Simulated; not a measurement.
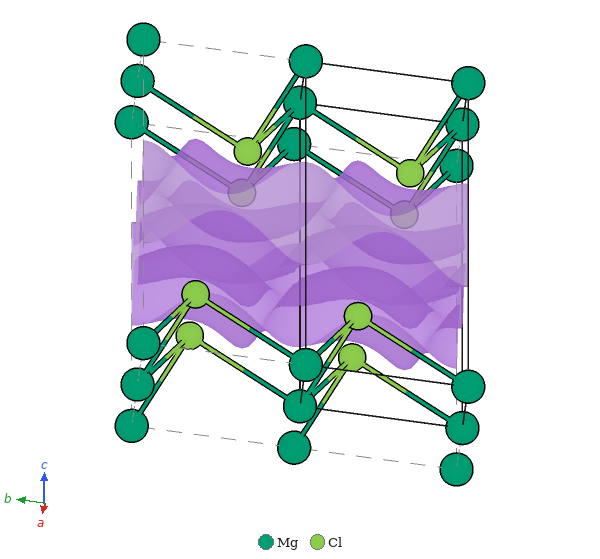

Crystal voids of MgCl$_{2}$ (P-3m1): the purple surface encloses the regions where the procrystal electron density, the sum of the densities of spherically averaged neutral Hartree-Fock atoms, is below 0.005 e/bohr³ (2×2×1 cells, view from a free direction). No self-consistent density enters. Pale faces close the region where the drawn box cuts it. The usual level for crystal voids is 0.002 e/bohr³; a higher level takes in more of the interstitial space.

The cell is taken from a calculation's input that goes back to an entry of the Crystallography Open Database (an earlier step may have relaxed or displaced it).

```xyz
3
Lattice="3.6410 0.0000 0.0000 -1.8205 3.1532 0.0000 0.0000 0.0000 5.9270" Properties=species:S:1:pos:R:3 pbc="T T T"
Mg    0.0000    0.0000    0.0000
Cl    0.0000    2.1021    1.3632
Cl    1.8205    1.0511    4.5638
```

**What share of the cell is void by this measure?**

The voids take about 17 % of the cell (12 Å³ of 68.0 Å³) and are bounded by about 30 Å² of surface per cell.

**Are the voids connected in the whole crystal?**

Where they connect, they form a two-dimensional network in layers parallel to (001).

**How low does the density fall, and where?**

To about 0.0013 e/bohr³ near 0.00, 0.00, 0.50 (fractional), 2.6 Å from the nearest nucleus.

**At what density do the voids first join through the crystal?**

At about 0.0028 e/bohr³, as a two-dimensional network in layers parallel to (001).

Timing: the calculation behind this (3 atoms in its input) took 11 s of wall time on one thread (processor not recorded). The program was a development build.
